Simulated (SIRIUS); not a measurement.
**RbCl: 7 runs along one coordinate**

System: RbCl (Pm-3m, 2 atoms in the cell).
Method: Kohn-Sham DFT of a periodic cell, PBE, dojo-sr-pbe-0.4.1-standard, no spin polarisation (SIRIUS 7.10.0).

The 7 runs differ only in the geometry, by an even scaling of the cell at fixed fractional positions. The structure derives from a Materials Project entry.

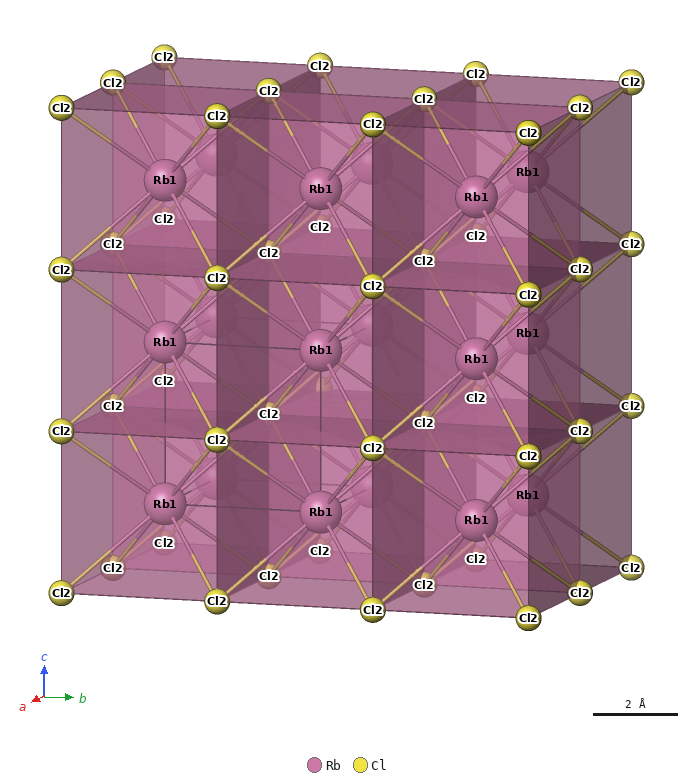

Figure 1. The structure of run 4 (polyhedral view of the cell of the calculation, repeated 1 × 2 × 2, seen slightly off an axis; polyhedra are completed across the faces of the cell; atoms are numbered from 1 in the order of the input).

### Input of run 4
```
{
  "control": {
    "processing_unit": "cpu",
    "verbosity": 2,
    "num_bands_to_print": 15,
    "print_forces": true,
    "print_stress": true
  },
  "parameters": {
    "electronic_structure_method": "pseudopotential",
    "xc_functionals": ["XC_GGA_X_PBE", "XC_GGA_C_PBE"],
    "gk_cutoff": 7.7,
    "pw_cutoff": 15.4,
    "ngridk": [7, 7, 7],
    "shiftk": [0, 0, 0],
    "smearing": "fermi_dirac",
    "smearing_width": 0.0018374661,
    "num_bands": 15,
    "num_mag_dims": 0,
    "num_dft_iter": 100,
    "energy_tol": 1e-08,
    "density_tol": 1e-06
  },
  "iterative_solver": {
    "type": "davidson",
    "min_tolerance": 1e-10
  },
  "mixer": {
    "type": "anderson",
    "beta": 0.7,
    "max_history": 8
  },
  "settings": {
    "tol_ne": 1e-10
  },
  "unit_cell": {
    "lattice_vectors": [
      [1.0, 0.0, 0.0],
      [0.0, 1.0, 0.0],
      [0.0, 0.0, 1.0]
    ],
    "lattice_vectors_scale": 7.4379062985,
    "atom_coordinate_units": "lattice",
    "atom_types": ["Rb", "Cl"],
    "atom_files": {
      "Cl": "Cl.json",
      "Rb": "Rb.json"
    },
    "atoms": {
      "Rb": [
        [0.0, 0.0, 0.0]
      ],
      "Cl": [
        [0.5, 0.5, 0.5]
      ]
    }
  }
}
```

Command:
```bash
upf_to_json Cl.upf
upf_to_json Rb.upf
OMP_NUM_THREADS=1 sirius.scf --input=sirius.json --output=out.json --task=0
```

Lattice vectors (Å) and fractional positions of run 4:
```
   3.935971    0.000000    0.000000
   0.000000    3.935971    0.000000
   0.000000    0.000000    3.935971
Rb  0.000000  0.000000  0.000000
Cl  0.500000  0.500000  0.500000
```

Run 6 has the same physical settings and fractional positions; its lattice vectors (Å) are:
```
   3.987766    0.000000    0.000000
   0.000000    3.987766    0.000000
   0.000000    0.000000    3.987766
```

### Results, with one run withheld

| run | volume per atom (Å³) | free energy per atom, from the lowest run given (meV) | pressure (GPa) | gap on the mesh (eV) |
| --- | --- | --- | --- | --- |
| 1 | 28.658 | 22.85 | 2.42 | 5.29 |
| 2 | 29.268 | 14.69 | 1.86 | 5.18 |
| 3 | 29.878 | 8.54 | 1.36 | 5.08 |
| 4 | 30.488 | 4.17 | 0.92 | 4.99 |
| 5 | 31.098 | 1.40 | 0.52 | 4.90 |
| 6 | 31.707 | ? | ? | ? |
| 7 | 32.317 | 0.00 | −0.15 | 4.74 |

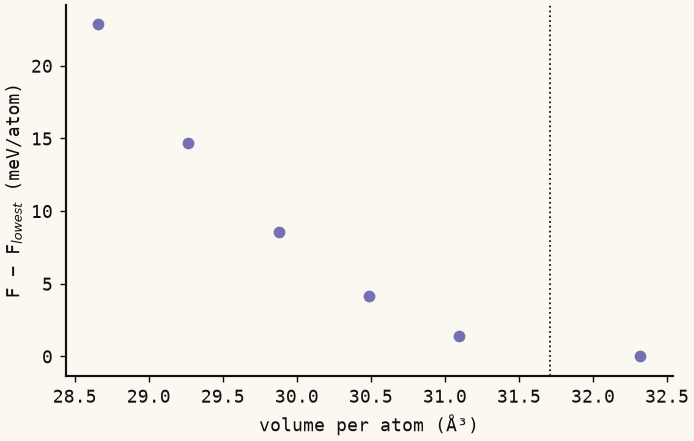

Figure 2. Free energy per atom of the runs given; the dotted line marks run 6.

Estimate the energy of run 6 from the others.

A cubic polynomial in V^(−2/3) (the Birch–Murnaghan form), fitted to the 6 runs given, misses them by under 0.01 meV per atom. With x = V^(−2/3) − 0.10301 Å⁻², it reads F = 5.6951 + 3020.8 x + 3.9834e+05 x² + 1.588e+06 x³ (meV per atom). At run 6 it gives 0.06 meV per atom, and the run itself gives 0.06. The slope of the fit gives a pressure −dF/dV of 0.18 GPa there, and the run prints 0.17 GPa. The fit has its minimum at 32.041 Å³ per atom, where V d²F/dV² gives 16.6 GPa: the bulk modulus at this level, since symmetry fixes the shape and the positions. The gap on the mesh goes, without turning, from 5.29 eV in run 1 to 4.74 eV in run 7; run 6 has 4.82 eV. These are gaps of this functional on this mesh, which can miss the band edges; they aren't the measured gap.

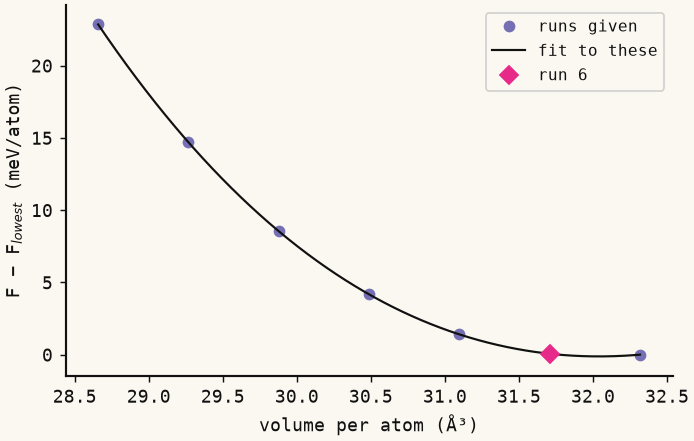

Figure 3. The fit and the withheld run.

### Some lines of the output (run 6)
```
[...]
[find] band gap (eV)                  :       4.81613026
[find] Efermi                         :       0.15110129
[find] band gap (eV)                  :       4.81608975
[find] Efermi                         :       0.15110124
[find] band gap (eV)                  :       4.81608119
[find] Efermi                         :       0.15110118
[find] Total energy                   :     -43.61410994 (Ha),     -87.22821989 (Ry)
[find] Free energy (E-TS)             :     -43.61410994 (Ha),     -87.22821989 (Ry)
[find] band gap (eV)                  :       4.81604384
[find] Efermi                         :       0.15110110
[find] band gap (eV)                  :       4.81605382
[find] band gap (eV)                  :       4.81605127
[find] band gap (eV)                  :       4.81605243
[find] Efermi                         :       0.15110109
```

Run times: 7 timed runs behind this (PBE single point; inputs of 2 atoms) took 26 to 30 s of wall time each (median 28 s), on one thread of Arm Neoverse V1. The hosts were shared, so the times are rough.
